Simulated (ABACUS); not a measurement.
## CrBr₂: 7 runs along one coordinate

System: CrBr₂ (C2/m, 3 atoms in the cell).
Method: Kohn-Sham DFT of a periodic cell, PBEsol, PseudoDojo NC SR 0.4.1 PBEsol standard, spin-polarised (ABACUS 3.10.1).

The 7 runs differ only in the geometry, by an even scaling of the cell at fixed fractional positions. The structure derives from a Materials Project entry.

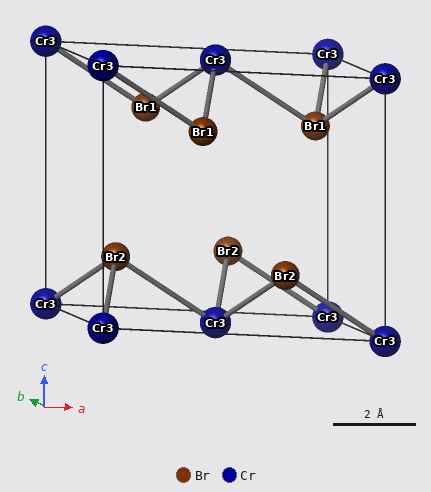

Figure 1. The structure of run 4 (ball-and-stick view of the cell 2 times as large as that of the calculation, set on its symmetry axes, seen slightly off an axis; atoms are numbered from 1 in the order of the input). An atom can appear more than once, as a periodic image.

### Input file of run 4
```
INPUT_PARAMETERS
suffix              CrBr2
calculation         scf
basis_type          pw
pseudo_dir          ./
symmetry            1
dft_functional      pbesol
ecutwfc             95
pseudo_rcut         7
nspin               2
nbands              20
ks_solver           dav
smearing_method     fd
smearing_sigma      0.00367493
scf_thr             1e-08
scf_nmax            100
mixing_type         broyden
mixing_beta         0.4
cal_force           1
cal_stress          1
kpar                4
```

### File STRU of run 4
```
ATOMIC_SPECIES
Br 79.9040 Br.upf
Cr 51.9961 Cr.upf

LATTICE_CONSTANT
1.8897261246

LATTICE_VECTORS
3.7446690000 -1.8310550000 0.0000000000
3.7446690000 1.8310550000 0.0000000000
-0.7268470000 0.0000000000 6.4659460000

ATOMIC_POSITIONS
Direct

Br
0.0
2
0.3542260000 0.3542260000 0.7667720000 1 1 1 mag 0
0.6457740000 0.6457740000 0.2332280000 1 1 1 mag 0

Cr
0.0
1
0.0000000000 0.0000000000 0.0000000000 1 1 1 mag 3
```

### File KPT of run 4
```
K_POINTS
0
Gamma
8 8 4 0 0 0
```

Command:
```bash
OMP_NUM_THREADS=1 mpirun -np 4 abacus > log
```

Lattice vectors (Å) and fractional positions of run 4:
```
   3.744669   -1.831055    0.000000
   3.744669    1.831055    0.000000
  -0.726847    0.000000    6.465946
Br  0.354226  0.354226  0.766772
Br  0.645774  0.645774  0.233228
Cr  0.000000  0.000000  0.000000
```

Run 5 differs from it as follows:
```diff
-3.7446690000 -1.8310550000 0.0000000000
-3.7446690000 1.8310550000 0.0000000000
--0.7268470000 0.0000000000 6.4659460000
+3.7694688552 -1.8431815455 0.0000000000
+3.7694688552 1.8431815455 0.0000000000
+-0.7316606966 0.0000000000 6.5087680824
```

### Results, with one run withheld

| run | volume per atom (Å³) | free energy per atom, from the lowest run given (meV) | pressure (GPa) | gap on the mesh (eV) |
| --- | --- | --- | --- | --- |
| 1 | 27.783 | 0.00 | 0.02 | 0.40 |
| 2 | 28.374 | 1.55 | −0.84 | 0.40 |
| 3 | 28.966 | 6.09 | −1.61 | 0.40 |
| 4 | 29.557 | 13.30 | −2.29 | 0.40 |
| 5 | 30.148 | ? | ? | ? |
| 6 | 30.739 | 34.50 | −3.42 | 0.40 |
| 7 | 31.330 | 47.99 | −3.89 | 0.40 |

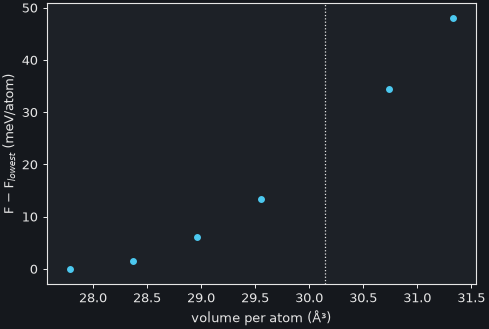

Figure 2. Free energy per atom of the runs given; the dotted line marks run 5.

What should run 5 give?

A cubic polynomial in V^(−2/3) (the Birch–Murnaghan form), fitted to the 6 runs given, misses them by at most 0.01 meV per atom. With x = V^(−2/3) − 0.10494 Å⁻², it reads F = 11.36 − 5591.5 x + 6.7921e+05 x² + 2.1961e+06 x³ (meV per atom). At run 5 it gives 22.86 meV per atom, and the run itself gives 22.85. The slope of the fit gives a pressure −dF/dV of −2.89 GPa there, and the run prints −2.89 GPa. The fit has its minimum at 27.797 Å³ per atom, where V d²F/dV² gives 42.9 GPa. Cell shape and fractional positions are held, so this is the stiffness under even scaling; the relaxed bulk modulus wasn't computed and can be far lower in a crystal of layers, chains or molecules like this one.

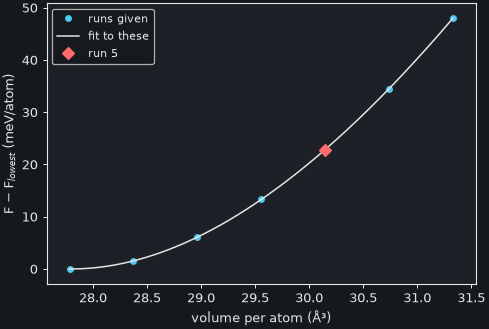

Figure 3. The fit and the withheld run.

### Some lines of the output (run 5)
```
[...]
 E_Fermi        0.3313194310         4.5078321200
 E_Fermi        0.3409175124         4.6384207162
 E_Fermi        0.3364776194         4.5780128727
 E_Fermi        0.3347873810         4.5550159997
 E_Fermi        0.3353257641         4.5623410778
 E_Fermi        0.3351534315         4.5599963721
 E_Fermi        0.3352100130         4.5607662040
 E_Fermi        0.3352833065         4.5617634133
 E_KS(sigma->0) -240.7945172826      -3276.1774822028
 E_Fermi        0.3352877349         4.5618236636
 final etot is -3276.177802 eV
 EFERMI = 4.5618236636 eV
 TOTAL-PRESSURE: -28.884858 KBAR
 !FINAL_ETOT_IS -3276.1778020130227560 eV
```

Run times: 7 timed runs behind this (PBEsol equation of state; inputs of 3 atoms) took 3.1 to 4 min of wall time each (median 3.9 min), on 4 MPI ranks of Intel Xeon Platinum 8259CL (Skylake/Cascade Lake). The hosts were shared, so the times are rough.
